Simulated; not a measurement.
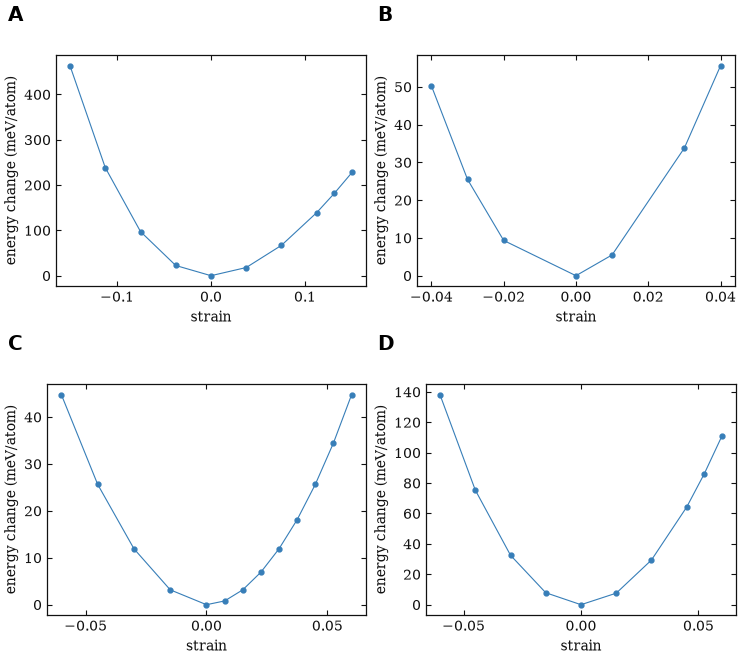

Each panel shows the energy change against strain for one of these solids: Si, P6_3/mmc (No. 194), 20.1 Å³/atom, strain pattern [0, 1, 0, 0, 0, 0]; SiO₂, P6_422 (No. 181), 13.6 Å³/atom, strain pattern [1, 1, 0, 0, 0, 0]; Sn, I4/mmm (No. 139), 29.5 Å³/atom, strain pattern [1, -1, 0, 0, 0, 0]; TiSi, Amm2 (No. 38), 14.7 Å³/atom, strain pattern [1, 1, 0, 0, 0, 0].

How it was computed, with an electronic-structure code: homogeneous strain of a crystal along one Voigt pattern with engineering shear, fractional coordinates fixed, by plane-wave density functional theory with PAW datasets, free energies less that of the undisturbed cell, pressure positive in compression; scalar-relativistic. Level: r2SCAN, no spin polarisation.

Q: Which panel belongs to which solid?

A: A is Si (energy change from 0 meV/atom to 463 meV/atom); B is TiSi (energy change from 0.00 meV/atom to 55.59 meV/atom); C is Sn (energy change from 0.00 meV/atom to 44.74 meV/atom); D is SiO₂ (energy change from 0 meV/atom to 138 meV/atom).

For Si, limits of the calculation: gap closes along the scan on a mesh chosen for the insulator; reference crystal is not relaxed.

For Sn, limits of the calculation: reference crystal is not relaxed.

For TiSi, limits of the calculation: reference crystal is not relaxed.

Timing: 35 of the runs behind this (r2SCAN single point) needed 4.7 to 95 s of wall time each (median 28 s), on 1 to 2 threads of various AMD EPYC, Arm Neoverse and Intel Xeon processors. Launch command of the longest: `dft run input.yaml --threads 1 --pin off --max-ram 2560MiB --backend cpu --events-out ev --progress --plain --runs-dir out`. The hosts were shared with other jobs. The program was a development build.
